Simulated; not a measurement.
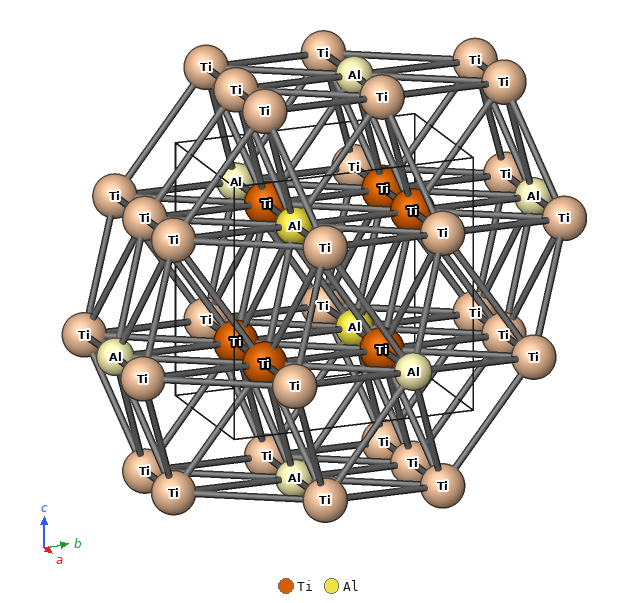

Drawn in the ball-and-stick manner and seen slightly off an axis. The outline marks the conventional unit cell. Every bond is drawn to its end, so some atoms lie outside the box, in fainter colours.

Contacts drawn as bonds: Al–Ti up to 3.18 Å, Ti–Ti up to 3.16 Å (cut-off distances).

**Formula?**

Ti₃Al. The cell holds 6 Ti, 2 Al, counting shared atoms by their share.

**Identify the Bravais lattice.**

Primitive hexagonal.

**State the space group and its number.**

P6_3/mmc (No. 194), with Ti on 6h and Al on 2c.

**Which atoms are bonded to Ti?**

Each Ti has eight Ti and four Al in an anticuboctahedral arrangement.

**Is the bonded network molecular, chain-like, layered or three-dimensional?**

The bonds build a three-dimensional framework.

It derives from a structure as deposited in the Crystallography Open Database. The geometry was optimised with the program, DFT PBE, scalar-relativistic, plane waves, PAW.

Cost: the PBE cell relaxation behind this (8 atoms in its input) needed 3.7 min of wall time on 2 threads of Intel Xeon Platinum 8488C (Sapphire Rapids), with a peak memory of 0.96 GiB. The host was shared with other jobs. The program was a development build.
